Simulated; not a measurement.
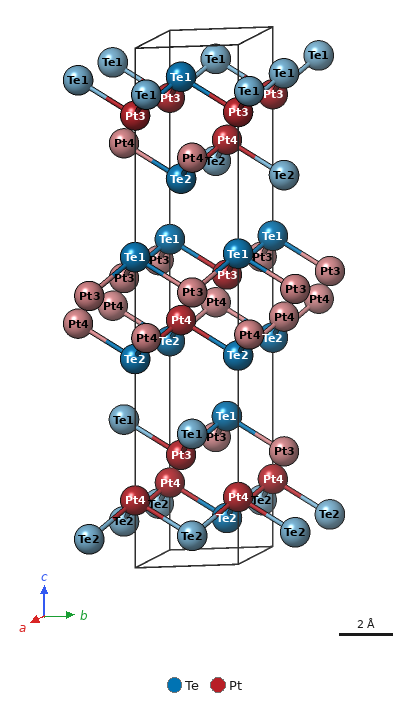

Figure 1. The structure (ball-and-stick view of the cell 3 times as large as that of the calculation, set on its symmetry axes, seen slightly off an axis; neighbours outside the cell are drawn fainter; atoms are numbered from 1 in the order of the input).

# Two runs on PtTe

System: PtTe (R-3m, 4 atoms in the cell).
Method of run A: DFT PBE+D3(BJ), scalar-relativistic, plane waves, PAW, no spin polarisation.

The structure derives from an entry of the Crystallography Open Database. Text and figures count atoms from 1; the logs count them from 0 in places.

## Input file, run A
```yaml
crystal:
  lattice:
    - [1.9815661262, 1.1440577364, 6.6610334788]
    - [-1.9815661262, 1.1440577364, 6.6610334788]
    - [0.0, -2.2881154728, 6.6610334788]
  atoms:
    - { symbol: Te, position: [0.598, 0.598, 0.598] }
    - { symbol: Te, position: [0.402, 0.402, 0.402] }
    - { symbol: Pt, position: [0.8703333333, 0.8703333333, 0.8703333333] }
    - { symbol: Pt, position: [0.1296666667, 0.1296666667, 0.1296666667] }
basis:
  ecutwfc: 420
kpoints:
  mp_grid: { grid: [12, 12, 12] }
hamiltonian:
  xc: pbe
  dispersion: d3bj
scf:
  occupations: { method: gaussian, width: 0.1 }
output:
  forces: true
  stress: true
  eigenvalues: true
  populations: true
```

Launched with:
```bash
dft run input.yaml --threads 1 --pin off --max-ram 2560MiB --backend cpu --events-out ev --progress --plain --runs-dir out
```

Hardware: 1 thread of AMD EPYC (Zen 3), 64 GiB of memory available, shared host.

## Output, shortened to warnings, some set-up lines, iterations and results (run A)
```
Basis set: ecut = 420 eV, 1775 PW (Γ), FFT grids on a1−a3, a2−a3, a3, exchange–correlation on 54×54×96 points (8 copies of the dense FFT grid, shifted against one another)
Symmetry: 12 space group operations
k-points: 189 of 1728
Initial density: superposition of atomic densities (neutral atoms: chi_scale 0, normalization atom), corrected by the library's trained network
[...]
SCF iter   1: F=—  HF=-39009.562445 eV  |F-HF|=—  |Δ(HF+E_count)|=         —  Δρ=4.24e-3  dr2=1.63e-2  ethr=1.77e-3  ⟨swp⟩=6.6  Hψ=30937  notcnv=0  defer=27
SCF iter   2: F=—  HF=-39009.563602 eV  |F-HF|=—  |Δ(HF+E_count)|=   1.16e-3  Δρ=2.33e-3  dr2=7.06e-3  ethr=2.40e-5  ⟨swp⟩=2.0  Hψ=14975  notcnv=0  defer=218
SCF iter   3: F=—  HF=-39009.561809 eV  |F-HF|=—  |Δ(HF+E_count)|=   1.79e-3  Δρ=5.43e-4  dr2=4.00e-4  ethr=1.04e-5  ⟨swp⟩=2.0  Hψ=12233  notcnv=0  defer=218
SCF iter   4: F=—  HF=-39009.561733 eV  |F-HF|=—  |Δ(HF+E_count)|=   7.56e-5  Δρ=1.34e-4  dr2=1.68e-5  ethr=5.88e-7  ⟨swp⟩=2.0  Hψ=12224  notcnv=0  defer=218
SCF iter   5: F=—  HF=-39009.561736 eV  |F-HF|=—  |Δ(HF+E_count)|=   2.31e-6  Δρ=4.59e-5  dr2=2.06e-6  ethr=2.48e-8  ⟨swp⟩=2.0  Hψ=11521  notcnv=0  defer=218
SCF iter   6: F=-39009.561735 eV  HF=-39009.561735 eV  |F-HF|=2.70e-8  |Δ(HF+E_count)|=   2.56e-7  Δρ=8.93e-6  dr2=4.89e-8  ethr=1.47e-10  ⟨swp⟩=8.6  Hψ=39301  notcnv=0
SCF 1 converged in 6 iterations: F = -39009.561735 eV  dr2 = 4.89e-8
SCF converged after 6 iterations
Free energy (F): -39009.561735 eV
Harris-Foulkes:  -39009.561735 eV  (|F-HF|=2.70e-8)
Internal energy: -39009.553562 eV  (E = F + TS)
E sigma→0 (E₀):  -39009.557649 eV
Entropy (-TS):   -0.008173 eV (-2.043 meV/atom)
Fermi energy:    14.576833 eV
--- Per-component energies (eV) ---
  E_band       = -924.673429
  E_kinetic    = 1641.840837
  E_local      = -6983.825717  (includes V_loc(G=0)·N_el)
  E_nonlocal   = -221.473548
  E_hartree    = 3397.707515
  E_xc         = -774.324487
  E_vxc        = -816.945133  (∫ρ·V_xc dr)
  E_paw        = -28234.237905  (= ΣΔE_a)
  E_vpaw       = -1339.695919  (= ΣTr[D̂ρ^β])
  E_aug_tail   = -0.000030  (compensation charges beyond the density's cutoff)
  E_ewald      = -7832.910720
  E_disp       = -2.329506  (pairwise vdW)
  E_smearing   = -0.008173  (= −TS)
  E_closure    = -0.000000  (closes the sum)
  Σ components = -39009.561735   (vs F -39009.561735, Δ=0.00e0)
--- Forces (eV/Å), atoms counted from 1 ---
  atom   1  Te     0.00000000    -0.00000000     0.36909782
  atom   2  Te     0.00000000     0.00000000    -0.36909782
  atom   3  Pt     0.00000000    -0.00000000    -0.12345945
  atom   4  Pt     0.00000000     0.00000000     0.12345945
  max |Σ_I F_I| component: 4.16e-17 eV/Å
--- Stress (GPa, compression-positive) ---
        1.242020       0.000000      -0.000000
        0.000000       1.242020       0.000000
        0.000000       0.000000       0.141185
  P = ⅓ Tr σ = 0.8751 GPa (8.751 kbar)
--- Löwdin populations: 4 sites ---
  site symbol       q [e]
     0     Te     15.8958
     1     Te     15.8958
     2     Pt     17.8933
     3     Pt     17.8933
  spilling = 0.006203 (of n_electrons = 68.000000)
```

Run B used a changed input.

## The two runs side by side

```csv
quantity,run A,run B
outcome,converged,converged
free energy per atom (eV),−9752.3904,−9752.3886
"energy per atom, smearing taken to zero (eV)",−9752.3894,−9752.3866
gap on the mesh (eV),0.00,0.00
pressure (GPa),0.88,0.97
largest force (eV/Å),0.369,0.331
SCF iterations,6,7
irreducible k-points,189,32
plane waves at Γ,1775,1775
wall time (shared host),29 s,4.8 s
```

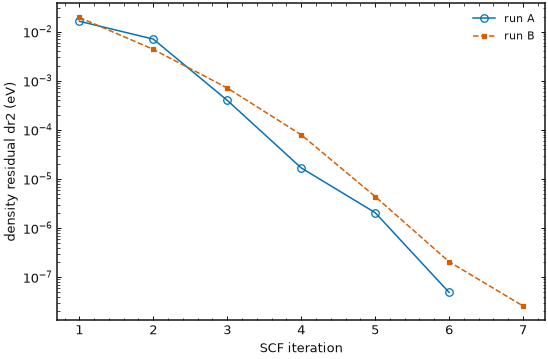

Figure 2. Convergence of the two runs: density residual dr2 against the SCF iteration. Run A takes 6 iterations in all, and run B takes 7.

Which change of the input explains these differences?

The change (lines with − go, lines with + come):
```diff
-  mp_grid: { grid: [12, 12, 12] }
+  mp_grid: { grid: [6, 6, 6] }
-  populations: true
```

The free energy of run B is 1.8 meV per atom higher, which measures how much it depends on this numerical setting. The largest force goes from 0.369 to 0.331 eV/Å. The SCF takes 7 iterations against 6. The irreducible k-points go from 189 to 32. On the same kind of shared host run B took about 0.16 times as long.

## Output, shortened to warnings, some set-up lines, iterations and results (run B)
```
Basis set: ecut = 420 eV, 1775 PW (Γ), FFT grids on a1−a3, a2−a3, a3, exchange–correlation on 54×54×96 points (8 copies of the dense FFT grid, shifted against one another)
Symmetry: 12 space group operations
k-points: 32 of 216
Initial density: superposition of atomic densities (neutral atoms: chi_scale 0, normalization atom), corrected by the library's trained network
[...]
SCF iter   1: F=—  HF=-39009.555536 eV  |F-HF|=—  |Δ(HF+E_count)|=         —  Δρ=4.28e-3  dr2=1.95e-2  ethr=1.77e-3  ⟨swp⟩=6.5  Hψ=5197  notcnv=0  defer=7
SCF iter   2: F=—  HF=-39009.555769 eV  |F-HF|=—  |Δ(HF+E_count)|=   2.33e-4  Δρ=2.25e-3  dr2=4.36e-3  ethr=2.87e-5  ⟨swp⟩=2.0  Hψ=2526  notcnv=0  defer=35
SCF iter   3: F=—  HF=-39009.554561 eV  |F-HF|=—  |Δ(HF+E_count)|=   1.21e-3  Δρ=6.79e-4  dr2=7.13e-4  ethr=6.41e-6  ⟨swp⟩=2.0  Hψ=2067  notcnv=0  defer=35
SCF iter   4: F=—  HF=-39009.554417 eV  |F-HF|=—  |Δ(HF+E_count)|=   1.45e-4  Δρ=2.23e-4  dr2=7.95e-5  ethr=1.05e-6  ⟨swp⟩=2.0  Hψ=2055  notcnv=0  defer=35
SCF iter   5: F=—  HF=-39009.554404 eV  |F-HF|=—  |Δ(HF+E_count)|=   1.27e-5  Δρ=5.31e-5  dr2=4.39e-6  ethr=1.17e-7  ⟨swp⟩=2.0  Hψ=1580  notcnv=0  defer=35
SCF iter   6: F=—  HF=-39009.554403 eV  |F-HF|=—  |Δ(HF+E_count)|=   8.00e-7  Δρ=1.59e-5  dr2=2.06e-7  ethr=6.46e-9  ⟨swp⟩=2.0  Hψ=1762  notcnv=0  defer=35
SCF iter   7: F=-39009.554403 eV  HF=-39009.554403 eV  |F-HF|=7.97e-9  |Δ(HF+E_count)|=   4.88e-8  Δρ=4.45e-6  dr2=2.59e-8  ethr=1.47e-10  ⟨swp⟩=10.2  Hψ=5826  notcnv=0
SCF 1 converged in 7 iterations: F = -39009.554403 eV  dr2 = 2.59e-8
SCF converged after 7 iterations
Free energy (F): -39009.554403 eV
Harris-Foulkes:  -39009.554403 eV  (|F-HF|=7.97e-9)
Internal energy: -39009.538690 eV  (E = F + TS)
E sigma→0 (E₀):  -39009.546546 eV
Entropy (-TS):   -0.015713 eV (-3.928 meV/atom)
Fermi energy:    14.603757 eV
--- Per-component energies (eV) ---
  E_band       = -924.488775
  E_kinetic    = 1641.877439
  E_local      = -6984.022597  (includes V_loc(G=0)·N_el)
  E_nonlocal   = -221.475129
  E_hartree    = 3397.874408
  E_xc         = -774.340707
  E_vxc        = -816.963182  (∫ρ·V_xc dr)
  E_paw        = -28234.211848  (= ΣΔE_a)
  E_vpaw       = -1339.652091  (= ΣTr[D̂ρ^β])
  E_aug_tail   = -0.000030  (compensation charges beyond the density's cutoff)
  E_ewald      = -7832.910720
  E_disp       = -2.329506  (pairwise vdW)
  E_smearing   = -0.015713  (= −TS)
  E_closure    = -0.000000  (closes the sum)
  Σ components = -39009.554403   (vs F -39009.554403, Δ=0.00e0)
--- Forces (eV/Å), atoms counted from 1 ---
  atom   1  Te     0.00000000    -0.00000000     0.33055915
  atom   2  Te     0.00000000     0.00000000    -0.33055915
  atom   3  Pt     0.00000000    -0.00000000    -0.14884728
  atom   4  Pt     0.00000000     0.00000000     0.14884728
  max |Σ_I F_I| component: 5.78e-19 eV/Å
--- Stress (GPa, compression-positive) ---
        1.364459       0.000000       0.000000
        0.000000       1.364459       0.000000
        0.000000       0.000000       0.167908
  P = ⅓ Tr σ = 0.9656 GPa (9.656 kbar)
```

For both runs: Spin–orbit coupling is left out, which matters for Pt.
